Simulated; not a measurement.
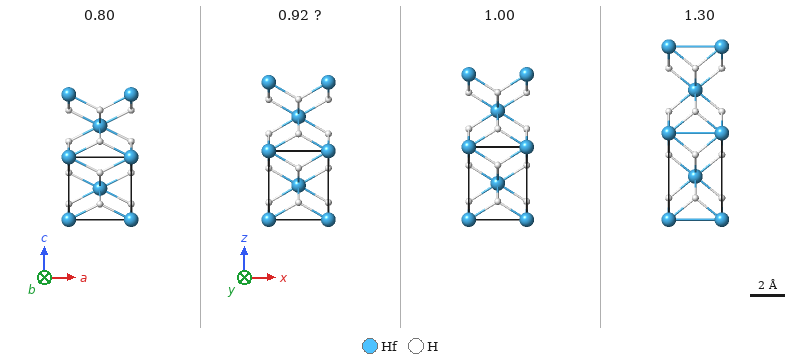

A scan of crystalline HfH2 (I4/mmm): the ratio of the cell's length along z to its lengths across, counted as 1 for the reference, is changed at fixed volume (a c/a path), with the atoms kept at their fractional coordinates. x, y and z are the Cartesian axes of the input. A ball-and-stick model of the conventional cell (2 times the calculation's cell), repeated 1 × 3 × 2 with one cell outlined, seen along the b axis. Lengths and directions refer to the drawn axes.

These are results of DFT PBEsol, scalar-relativistic, plane waves, PAW, not measurements. Settings: plane-wave cutoff 420 eV; k-point mesh 22 × 22 × 22; occupations gaussian; smearing width 0.15 eV; no spin polarisation. Energies (free energies at the smearing named) are counted from the cell as listed in its source, which wasn't relaxed.

| axial ratio over its reference value | energy change (meV/atom) |
| --- | --- |
| 0.80 | 74.9 |
| 0.85 | 34.7 |
| 0.92 | ? |
| 0.96 | 0.5 |
| 1.00 | 0.0 |
| 1.05 | 4.1 |
| 1.10 | 8.9 |
| 1.20 | 5.7 |
| 1.30 | 3.1 |

> Fill in the missing row.

A straight line between the two neighbours gives 12.9 meV/atom. A cubic through the four nearest rows (0.80, 0.85, 0.96, 1.00) gives, with Lagrange weights, (−0.1400)(74.9) + (0.4655)(34.7) + (0.9545)(0.5) + (−0.2800)(0.0) = 6.1 meV/atom. The calculation gives 6.3 meV/atom, so the cubic is 0.2 meV/atom too low and the straight line 6.6 meV/atom too high, as the curve bends upwards here.

The whole profile:

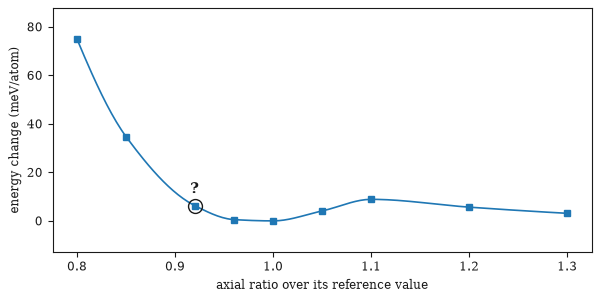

Run times: 9 of the runs behind this (PBEsol single point; inputs of 3 atoms) needed 20 to 34 s of wall time each (median 24 s), on one thread of Arm Neoverse V1. Launch command: `dft run input.yaml --threads 1 --pin off --max-ram 2560MiB --backend cpu --events-out ev --progress --plain --runs-dir out`. The hosts were shared with other jobs. The program was a development build.
